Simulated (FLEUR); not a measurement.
## A series of single points on Au

System: Au (P6₃/mmc, 2 atoms in the cell).
Method: Kohn-Sham DFT of a periodic cell, SCAN, all-electron, no spin polarisation (FLEUR MaX-R8.1 (later development tree)).

The 5 runs differ only in the geometry, by an even scaling of the cell at fixed fractional positions. The structure derives from an entry of the Crystallography Open Database.

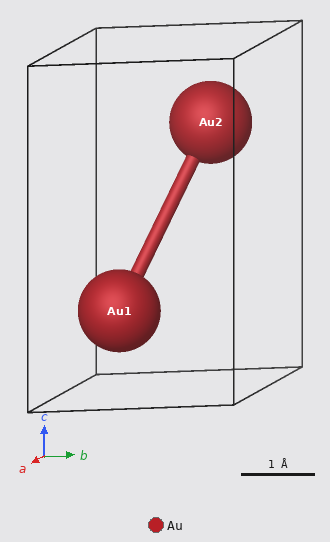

Figure 1. The structure of run 3 (ball-and-stick view of the cell of the calculation, seen slightly off an axis; atoms are numbered from 1 in the order of the input).

**Input of run 3**
```
<?xml version="1.0" encoding="UTF-8" standalone="no"?>
<fleurInput fleurInputVersion="0.39">
   <comment>
      Au                                                                                                  
   </comment>
   <calculationSetup>
      <cutoffs Kmax="4.1" Gmax="12.7" GmaxXC="12.7" numbands="0"/>
      <scfLoop itmax="80" minDistance="0.0001" maxIterBroyd="30" imix="Anderson" alpha="0.05" precondParam="0.0" spinf="2.0" sdNocoIR="T"/>
      <coreElectrons ctail="F" frcor="F" kcrel="0" coretail_lmax="0"/>
      <xcFunctional name="LibXC" relativisticCorrections="F">
         <LibXCName exchange="mgga_x_scan" correlation="mgga_c_scan"/>
         <AuxGGA exchange="117" correlation="130"/>
      </xcFunctional>
      <magnetism jspins="1"/>
      <soc l_soc="F" theta="0.0" phi="0.0" spav="F"/>
      <expertModes spex="0" secvar="F"/>
      <geometryOptimization l_f="F" forcealpha="1.0" forcemix="BFGS" epsdisp="0.00001" epsforce="0.00001"/>
      <ldaU l_linMix="F" mixParam="0.05" spinf="1.0"/>
   </calculationSetup>
   <cell>
      <bzIntegration valenceElectrons="38.0" mode="hist" fermiSmearingEnergy="0.00183747">
         <kPointListSelection listName="default-1"/>
         <!-- k-points included here -->
         <xi:include xmlns:xi="http://www.w3.org/2001/XInclude" href="kpts.xml"> </xi:include>
      </bzIntegration>
      <!-- symmetry operations included here -->
      <xi:include xmlns:xi="http://www.w3.org/2001/XInclude" href="sym.xml"> </xi:include>
      <bulkLattice scale="1.0000000000">
         <bravaisMatrix>
            <row-1>    5.4802057613399997     0.0000000000000000     0.0000000000000000</row-1>
            <row-2>   -2.7401028806699999     4.7459974073337650     0.0000000000000000</row-2>
            <row-3>    0.0000000000000000     0.0000000000000000     9.2218634880479993</row-3>
         </bravaisMatrix>
      </bulkLattice>
   </cell>
   <atomSpecies>
      <species name="Gold (Au)" element="Au" atomicNumber="79">
         <mtSphere radius="2.46" gridPoints="839" logIncrement="0.016"/>
         <atomicCutoffs lmax="10" lnonsphr="10"/>
         <electronConfig flipSpins="F">
            <coreConfig>(1s1/2) (2s1/2) (2p1/2) (2p3/2) (3s1/2) (3p1/2) (3p3/2) (4s1/2) (3d3/2) (3d5/2) (4p1/2) (4p3/2) (4d3/2) (4d5/2) (4f5/2) (4f7/2)</coreConfig>
            <valenceConfig>(5s1/2) (5p1/2) (5p3/2) (6s1/2) (5d3/2) (5d5/2)</valenceConfig>
            <stateOccupation state="(6s1/2)" spinUp="0.500000" spinDown="0.500000"/>
         </electronConfig>
         <energyParameters s="6" p="6" d="5" f="5"/>
         <lo type="SCLO" l="0" n="5" eDeriv="0"/>
         <lo type="SCLO" l="1" n="5" eDeriv="0"/>
         <lo type="SCLO" l="1" n="5" eDeriv="1"/>
         <lo type="SCLO" l="2" n="5" eDeriv="2"/>
         <lo type="SCLO" l="3" n="5" eDeriv="2"/>
      </species>
   </atomSpecies>
   <atomGroups>
      <atomGroup species="Gold (Au)">
         <relPos label="                   1">-1.000/3.000 1.000/3.000 1.000/4.000</relPos>
         <relPos label="                   2">1.000/3.000 -1.000/3.000 -1.000/4.000</relPos>
         <force calculate="T" relaxXYZ="TTT"/>
      </atomGroup>
   </atomGroups>
   <output dos="F" band="F" slice="F">
      <checks vchk="F" cdinf="F"/>
      <bandDOS minEnergy="-.5*Htr" maxEnergy="0.5*Htr" sigma="0.015" storeEVData="T"/>
      <vacuumDOS vacdos="F" integ="F" star="F" nstars="0" locx1="0.0" locy1="0.0" locx2="0.0" locy2="0.0" nstm="0" tworkf="0.0"/>
      <unfoldingBand unfoldBand="F" supercellX="1" supercellY="1" supercellZ="1"/>
      <plotting iplot="0" polar="F">
         <plot TwoD="T" vec1="  1.0  0.0  0.0" vec2="  0.0  1.0  0.0" vec3="  0.0  0.0  1.0" zero="  0.0  0.0  0.0" file="plot"/>
      </plotting>
      <chargeDensitySlicing numkpt="0" minEigenval="0.0" maxEigenval="0.0" nnne="0" pallst="F"/>
      <specialOutput eonly="F"/>
      <moessbauerParams electricFieldGradient="T" isomerShift="T" coreHyperfine="T" valenceHyperfine="T"/>
      <magneticCircularDichroism mcd="F" energyLo="-10.0" energyUp="0.0"/>
   </output>
  <!-- We include the file relax.xml here to enable relaxations (see documentation) -->
  <xi:include xmlns:xi="http://www.w3.org/2001/XInclude" href="relax.xml"> <xi:fallback/> </xi:include>
</fleurInput>
```

Command:
```bash
inpgen -f crystal.txt -profile fastHighL; fleur_MPI
```

Lattice vectors (Å) and fractional positions of run 3:
```
   2.900000    0.000000    0.000000
  -1.450000    2.511474    0.000000
   0.000000    0.000000    4.880000
Au  0.666667  0.333333  0.250000
Au  0.333333  0.666667  0.750000
```

Run 4 has the same physical settings and fractional positions; its lattice vectors (Å) are:
```
   2.938162    0.000000    0.000000
  -1.469081    2.544523    0.000000
   0.000000    0.000000    4.944218
```

**Results, with one run withheld**

```csv
run,volume per atom (Å³),"free energy per atom, from the lowest run given (meV)"
1,16.705,7.00
2,17.060,0.00
3,17.771,8.84
4,18.482,?
5,18.837,65.62
```

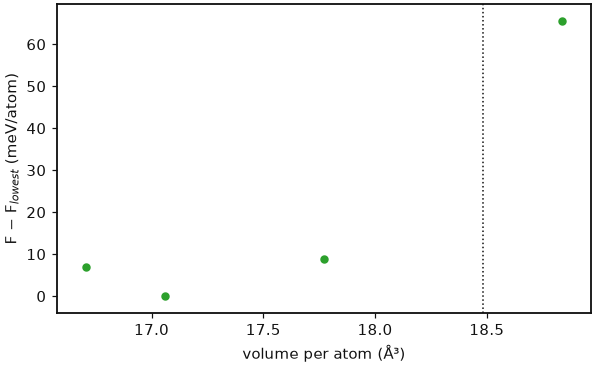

Figure 2. Free energy per atom of the runs given; the dotted line marks run 4.

What should run 4 give?

A quadratic polynomial in V^(−2/3) (the Birch–Murnaghan form), fitted to the 4 runs given, misses them by at most 0.25 meV per atom. With x = V^(−2/3) − 0.14801 Å⁻², it reads F = 3.4402 − 3529.7 x + 8.3963e+05 x² (meV per atom). At run 4 it gives 41.55 meV per atom, and the run itself gives 41.95. The fit has its minimum at 17.194 Å³ per atom, where V d²F/dV² gives 157 GPa. Cell shape and fractional positions are held, so this is the stiffness under even scaling; the relaxed bulk modulus wasn't computed.

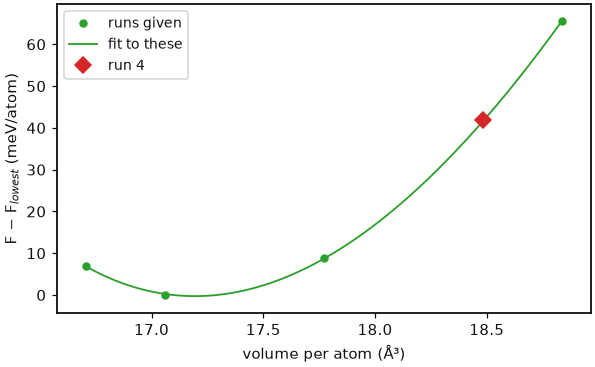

Figure 3. The fit and the withheld run.

**End of the output (run 4)**
```
[...]
The functional 'Perdew, Burke & Ernzerhof' is a correlation functional, it belongs to the 'GGA' family and is defined in the reference(s):
[1] J. P. Perdew, K. Burke, and M. Ernzerhof.,  Phys. Rev. Lett. 77, 3865 (1996)
[2] J. P. Perdew, K. Burke, and M. Ernzerhof.,  Phys. Rev. Lett. 78, 1396 (1997)
 Using same functional for VXC and EXC

 Iteration:    11   Distance:       0.00986493 me/bohr^3
The functional 'Hammer, Hansen, and Norskov' is an exchange functional, it belongs to the 'GGA' family and is defined in the reference(s):
[1] B. Hammer, L. B. Hansen, and J. K. Nørskov.,  Phys. Rev. B 59, 7413 (1999)
The functional 'Perdew, Burke & Ernzerhof' is a correlation functional, it belongs to the 'GGA' family and is defined in the reference(s):
[1] J. P. Perdew, K. Burke, and M. Ernzerhof.,  Phys. Rev. Lett. 77, 3865 (1996)
[2] J. P. Perdew, K. Burke, and M. Ernzerhof.,  Phys. Rev. Lett. 78, 1396 (1997)
 Using same functional for VXC and EXC

 Iteration:    12   Distance:       0.00062116 me/bohr^3
The functional 'Hammer, Hansen, and Norskov' is an exchange functional, it belongs to the 'GGA' family and is defined in the reference(s):
[1] B. Hammer, L. B. Hansen, and J. K. Nørskov.,  Phys. Rev. B 59, 7413 (1999)
The functional 'Perdew, Burke & Ernzerhof' is a correlation functional, it belongs to the 'GGA' family and is defined in the reference(s):
[1] J. P. Perdew, K. Burke, and M. Ernzerhof.,  Phys. Rev. Lett. 77, 3865 (1996)
[2] J. P. Perdew, K. Burke, and M. Ernzerhof.,  Phys. Rev. Lett. 78, 1396 (1997)
 Using same functional for VXC and EXC

 Iteration:    13   Distance:       0.00023605 me/bohr^3
The functional 'Hammer, Hansen, and Norskov' is an exchange functional, it belongs to the 'GGA' family and is defined in the reference(s):
[1] B. Hammer, L. B. Hansen, and J. K. Nørskov.,  Phys. Rev. B 59, 7413 (1999)
The functional 'Perdew, Burke & Ernzerhof' is a correlation functional, it belongs to the 'GGA' family and is defined in the reference(s):
[1] J. P. Perdew, K. Burke, and M. Ernzerhof.,  Phys. Rev. Lett. 77, 3865 (1996)
[2] J. P. Perdew, K. Burke, and M. Ernzerhof.,  Phys. Rev. Lett. 78, 1396 (1997)
 Using same functional for VXC and EXC

 Iteration:    14   Distance:       0.00006667 me/bohr^3

 ********************************************************************
 Run finished successfully
 Stop message:
   all done
 ********************************************************************
```

Notes: Spin–orbit coupling is left out, which matters for Au.

Time and hardware: 5 timed runs behind this (SCAN equation of state; inputs of 2 atoms) took 40 to 47 s of wall time each (median 43 s), on one thread of Arm Neoverse V2. The hosts were shared, so the times are rough.
